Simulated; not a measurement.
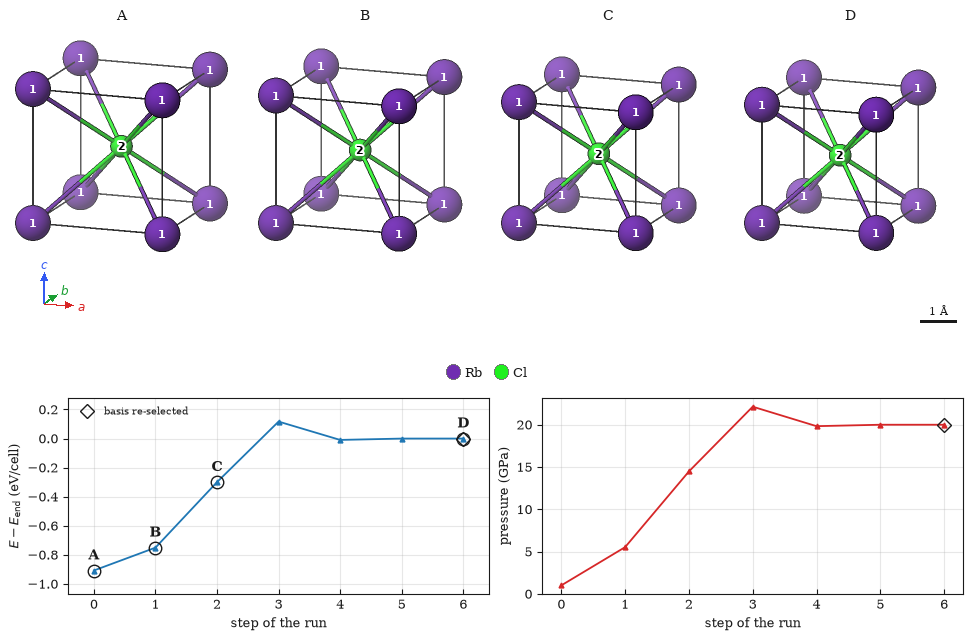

Frames of a relaxation of crystalline RbCl (set up in Pm-3m) (coarse preliminary run), marked on the history of the run. A ball-and-stick model of the cell of the calculation, seen slightly off an axis.

Case: input drawn at random.

Theory: DFT PBE, scalar-relativistic, plane waves, PAW. Set-up: plane-wave cutoff 420 eV; occupations cold; smearing width 0.06803 eV; no spin polarisation; cell and atoms relaxed; force threshold 0.01 eV/Å; at most 30 steps.

**What happens along the run?**

After 5 accepted moves (6 points after the start) the energy has risen by 0.908 eV per cell of the calculation. With the target pressure of 20 GPa, the enthalpy E + pV changes by −1.459 eV per cell of the calculation. All forces vanish by symmetry, so only the cell relaxes. The pressure goes from 1.01 to 19.99 GPa. At 1 point the geometry stayed and the basis and grid were re-selected for the new cell (energy shift of 0.1 meV per cell of the calculation at most each time). No atom moves by more than 0.005 Å relative to the cell. The volume changes by −31.1 %, with a = b = c 3.936 → 3.476 Å (−11.7 %). Near-neighbour distances that change, for instance: Rb1–Rb1 3.936 → 3.476 Å, Rb1–Cl2 3.409 → 3.011 Å. The space group stays Pm-3m (No. 221). The run took roughly 6 core-seconds on a shared host. From step 0 to 1: volume −13.9 %, energy +0.157 eV per cell of the calculation. From step 1 to 2: volume −14.6 %, energy +0.451 eV per cell of the calculation. From step 2 to 6: volume −6.3 %, energy +0.300 eV per cell of the calculation.

```
step  E − E(0), meV/atom  pressure, GPa  volume, Å³/atom                      note
   0                0.00           1.01           30.488                          
   1               78.62           5.53           26.243                          
   2              304.02          14.47           22.411                          
   3              512.26          22.13           20.562                          
   4              449.15          19.83           21.045                          
   5              453.80          19.99           21.007                          
   6              453.87          19.99           21.007  same geometry, new basis
```
